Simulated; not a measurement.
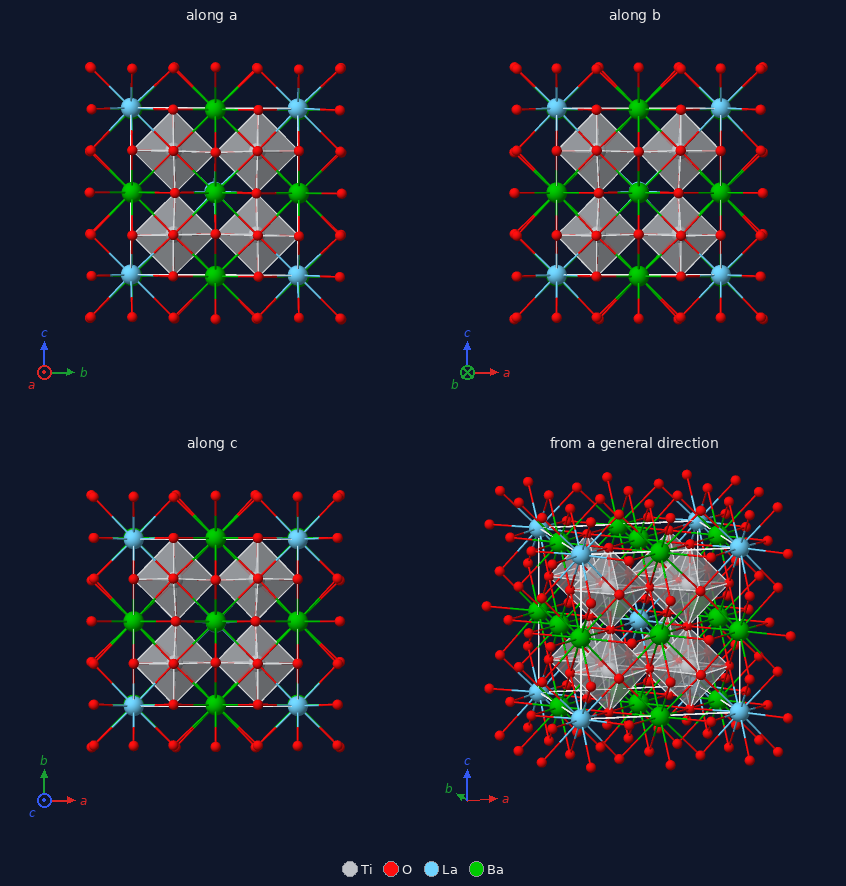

The crystal in a polyhedral representation, seen along the a axis, along the b axis, along the c axis and from a general direction. Atoms at the boundary of the drawn cell (a repeat of the simulation cell) (the box) are drawn once for each face, edge or corner they touch. Some neighbours outside the box are added.

Unit-cell dimensions: a = 8.01 Å, b = 8.15 Å, c = 8.15 Å, α = 90.27°, β = 90.00°, γ = 90.00°.

The composition is Ba$_{3}$LaTi$_{4}$O$_{12}$.

What are the neighbours of Ti?

Each Ti has six O in an octahedral arrangement at about 2.0 to 2.1 Å.

How is O coordinated?

Three Ba, two Ti and one La in a distorted octahedral arrangement (about 2.8 to 2.9 Å to Ba, 2.0 to 2.1 Å to Ti, 2.7 to 3.0 Å to La).

Does the bonding give isolated units, chains, sheets or a framework?

The bonds build a three-dimensional framework.

How do the coordination polyhedra connect to each other, and what are they?

The polyhedra are TiO6 octahedra; they share corners.

The cell started as a structure listed in the Materials Project, repeated into a supercell with a point defect put in. The atoms were relaxed in a fixed cell with DFT PBE+U, scalar-relativistic, plane waves, PAW.

Run time: the PBE+U relaxation behind this (20 atoms in its input) took 89 s (wall time) on 8 threads of Arm Neoverse V2, with a peak memory of 1.4 GiB. Launch command: `dft run input.yaml --threads 8 --pin off --max-ram 14336MiB --backend cpu --events-out ev --progress --plain --runs-dir out`. The host was shared, and the program was a development build.
